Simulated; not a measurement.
# Ni3C: one candidate structure

Where does Ni3C go from the start given, structure reported for this formula (R-3c, No. 167)?

The COD entry's cell or inner coordinates are ideal or old and differ from later refinements, so a difference from it is no clean test against experiment.

Program: an electronic-structure code. Level of theory: DFT PBE, scalar-relativistic, plane waves, PAW. These are calculated values, not measurements.

## Step 1: The structure to begin with

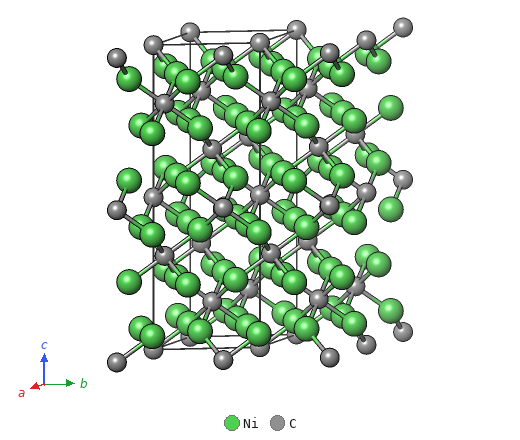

The starting structure, seen slightly off an axis (nickel green, carbon grey). 2×2×1 cells are drawn. Atoms on the faces are drawn again on the opposite ones. The cell drawn here is the conventional one.

Coordinates:

```cif
data_structure
_symmetry_space_group_name_H-M 'P 1'
_symmetry_Int_Tables_number 1
_cell_length_a 5.0455
_cell_length_b 5.0455
_cell_length_c 5.0455
_cell_angle_alpha 53.640
_cell_angle_beta 53.640
_cell_angle_gamma 53.640
_cell_volume 77.32
loop_
_atom_site_label
_atom_site_type_symbol
_atom_site_fract_x
_atom_site_fract_y
_atom_site_fract_z
_atom_site_occupancy
Ni1 Ni 0.08330 0.41670 0.75000 1
Ni2 Ni 0.75000 0.08330 0.41670 1
Ni3 Ni 0.41670 0.75000 0.08330 1
Ni4 Ni 0.91670 0.58330 0.25000 1
Ni5 Ni 0.25000 0.91670 0.58330 1
Ni6 Ni 0.58330 0.25000 0.91670 1
C1 C 0.50000 0.50000 0.50000 1
C2 C 0.00000 0.00000 0.00000 1
```

## Step 2: A first look at the start

input.yaml

```yaml
crystal:
  lattice:
    - [2.2765013719, 1.3143386799, 4.30667]
    - [-2.2765013719, 1.3143386799, 4.30667]
    - [0.0, -2.6286773598, 4.30667]
  atoms:
    - { symbol: Ni, position: [0.0833, 0.4167, 0.75], spin: 2.0 }
    - { symbol: Ni, position: [0.75, 0.0833, 0.4167], spin: 2.0 }
    - { symbol: Ni, position: [0.4167, 0.75, 0.0833], spin: 2.0 }
    - { symbol: Ni, position: [0.9167, 0.5833, 0.25], spin: 2.0 }
    - { symbol: Ni, position: [0.25, 0.9167, 0.5833], spin: 2.0 }
    - { symbol: Ni, position: [0.5833, 0.25, 0.9167], spin: 2.0 }
    - { symbol: C, position: [0.5, 0.5, 0.5] }
    - { symbol: C, position: [0.0, 0.0, 0.0] }
basis:
  ecutwfc: 420
kpoints:
  mp_grid: { grid: [6, 6, 6] }
hamiltonian:
  xc: pbe
scf:
  occupations: { method: gaussian, width: 0.1 }
  lower_state_search: "off"
output:
  forces: true
  stress: true
  eigenvalues: true
  populations: true
magnetization:
  spin_polarized: true
```

The run is started by

```sh
$ dft run input.yaml --threads 1 --pin off --max-ram 2560MiB --backend cpu --events-out ev --progress --plain --runs-dir out
```

Output, shortened:

```text
[...]
SCF converged after 12 iterations
Magnetization: -0.0000 μB (58.0000 up, 58.0000 down)
Absolute magnetization: 0.0000 μB (∫|ρ↑−ρ↓|, with the PAW one-centre terms)
Spin contamination: 0.0000 ħ² per cell (⟨S²⟩ above its minimum at these occupations)
[...]
Free energy (F): -35539.707249 eV
[...]
E sigma→0 (E₀):  -35539.695083 eV
Entropy (-TS):   -0.024331 eV (-3.041 meV/atom)
Fermi energy:    17.410818 eV
[...]
--- Forces (eV/Å), atoms counted from 1 ---
  atom   1  Ni    -0.32565593    -0.00000000    -0.00000000
  atom   2  Ni     0.16282797    -0.28202631     0.00000000
  atom   3  Ni     0.16282797     0.28202631    -0.00000000
[...]
  atom   7  C      0.00000000     0.00000000     0.00000000
  atom   8  C      0.00000000     0.00000000    -0.00000000
[...]
--- Stress (GPa, compression-positive) ---
        7.070625      -0.000000       0.000000
       -0.000000       7.070625       0.000000
        0.000000       0.000000       6.821163
  P = ⅓ Tr σ = 6.9875 GPa (69.875 kbar)
--- Band table (eV; the first three rows and the last of 64) ---
[...]
--- Löwdin populations: 8 sites ---
  site symbol       q [e]    m [muB]
     0     Ni     17.5302    -0.0000
     1     Ni     17.5302    -0.0000
     2     Ni     17.5302    -0.0000
     3     Ni     17.5302    -0.0000
     4     Ni     17.5302    -0.0000
     5     Ni     17.5302    -0.0000
     6      C      4.8595    -0.0000
     7      C      4.8595    -0.0000
  spilling = 0.009480 (of n_electrons = 116.000000)
```

It took 64 s on 1 thread of AMD EPYC 7R43 (Zen 3), shared host; peak memory 0.61 GiB.

By site:

```
atom  Löwdin electrons
 Ni1             17.53
 Ni2             17.53
 Ni3             17.53
 Ni4             17.53
 Ni5             17.53
 Ni6             17.53
  C7              4.86
  C8              4.86
```

The Löwdin counts miss 1.10 of the 116 electrons, which the atomic orbitals do not span, so they are no charges.

The probe gives pressure 7.0 GPa, largest force 0.33 eV/Å, gap on this mesh none (metal). Stress or forces are large, so a loose relaxation on a coarse mesh comes first.

(Part 1 of 4 ends here.)
